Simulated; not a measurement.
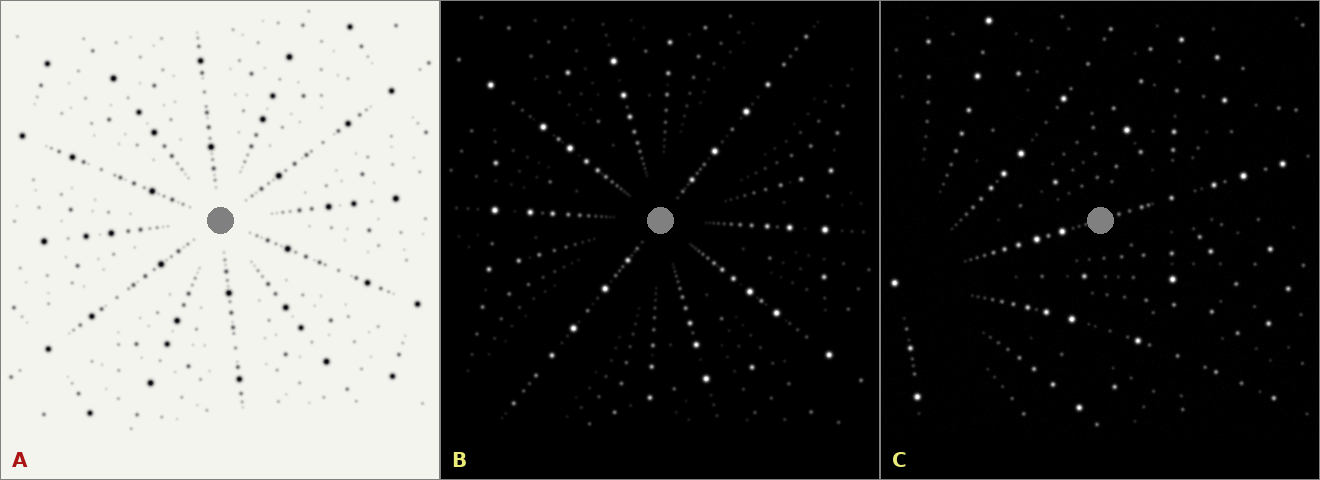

Simulated back-reflection Laue patterns (white X-rays, 0.45 to 2.2 Å, flat plate covering ±45° about the beam, kinematic intensities, seen from the source). Crystal: LaHg₂, space group P6/mmm (No. 191), a = 5.044 Å, c = 3.557 Å (hexagonal axes). Structure: coordinates from a relaxation at fixed volume with DFT PBEsol, scalar-relativistic, plane waves, PAW.

The directions [001], [210], [211] point towards the source, in some order. Which is which?

A: [001], symmetry 6mm (a sixfold axis with mirror lines). B: [210], symmetry 2mm (a twofold axis with two mirror lines). C: [211], symmetry m (one mirror line). The Laue class is 6/mmm.

Cost: the PBEsol fixed-volume relaxation behind this (3 atoms in its input) took 14 s of wall time on 4 threads (processor not recorded). The program was a development build.
